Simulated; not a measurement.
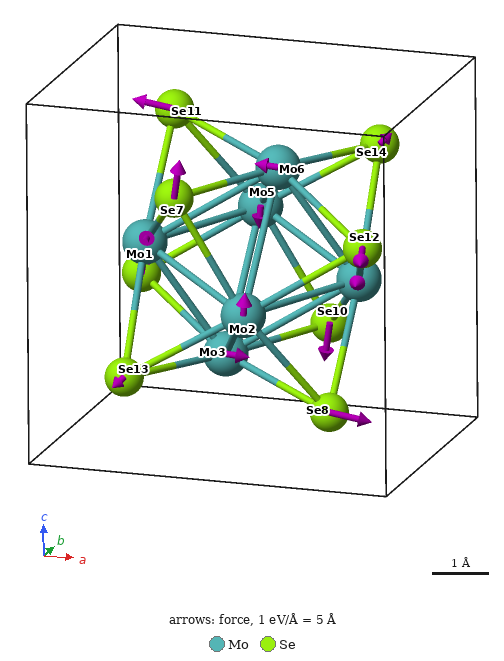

Starting geometry of a crystal of Mo3Se4 (built on the database_148 type) with the computed forces as purple arrows. Style: ball-and-stick. Shown: the cell of the calculation, slightly off an axis.

Case: structure reported for this formula (R-3, No. 148).

Theory: DFT PBE, scalar-relativistic, plane waves, PAW.

Input file:
```yaml
crystal:
  lattice:
    - [4.7724994633, 2.7554038498, 3.73667]
    - [-4.7724994633, 2.7554038498, 3.73667]
    - [0.0, -5.5108076996, 3.73667]
  atoms:
    - { symbol: Mo, position: [0.223, 0.4129, 0.5461] }
    - { symbol: Mo, position: [0.5461, 0.223, 0.4129] }
    - { symbol: Mo, position: [0.4129, 0.5461, 0.223] }
    - { symbol: Mo, position: [0.777, 0.5871, 0.4539] }
    - { symbol: Mo, position: [0.4539, 0.777, 0.5871] }
    - { symbol: Mo, position: [0.5871, 0.4539, 0.777] }
    - { symbol: Se, position: [0.3792, 0.1274, 0.7447] }
    - { symbol: Se, position: [0.7447, 0.3792, 0.1274] }
    - { symbol: Se, position: [0.1274, 0.7447, 0.3792] }
    - { symbol: Se, position: [0.6208, 0.8726, 0.2553] }
    - { symbol: Se, position: [0.2553, 0.6208, 0.8726] }
    - { symbol: Se, position: [0.8726, 0.2553, 0.6208] }
    - { symbol: Se, position: [0.2137, 0.2137, 0.2137] }
    - { symbol: Se, position: [0.7863, 0.7863, 0.7863] }
basis:
  ecutwfc: 420
kpoints:
  mp_grid: { grid: [6, 6, 6] }
hamiltonian:
  xc: pbe
scf:
  occupations: { method: gaussian, width: 0.1 }
output:
  forces: true
  stress: true
  eigenvalues: true
relax:
  adjacent_minimum: "off"
  f_tol: 0.01
  max_steps: 80
  cell: { stress_tol: 0.05 }
```

Run as
```bash
dft run input.yaml --threads 4 --pin off --max-ram 8192MiB --backend cpu --events-out ev --progress --plain --runs-dir out
```

Question: Is this structure relaxed? If not, where do the atoms go?

Answer: It isn't relaxed: the largest force vector, on Se atoms, is 0.16 eV/Å. The final displacements have little in common with the starting forces (cosine between the two patterns −0.18). The largest moves relative to the cell, 0.071 Å, are those of Se13 and Se14. Se13 goes along [1 1 1]. By element the largest moves are Se 0.071 Å, Mo 0.052 Å. The drawn cell changes as follows: a = b = c 6.658 → 6.766 Å (+1.6 %); the volume changes by +4.9 %. Some distances before and after: Mo1–Se12 2.598 → 2.664 Å, Mo1–Mo5 2.837 → 2.802 Å, Mo1–Se7 2.572 → 2.603 Å, Mo1–Se9 2.587 → 2.606 Å. Bond angles that change, for instance: Mo2–Se7–Mo5 78.1° → 80.5°. The space group stays R-3 (No. 148). The energy falls by 6.7 meV per atom in 6 accepted moves (7 points after the start). Largest force component: 0.13 eV/Å at the start, 0.0028 eV/Å at the end. The pressure goes from 2.50 to −0.01 GPa. At 1 point the geometry stayed and the basis and grid were re-selected for the new cell (energy shift of 0.1 meV per atom at most each time). The run took 3.8 min on 4 threads of Arm Neoverse V2, on a shared host, peak memory 1.7 GiB.
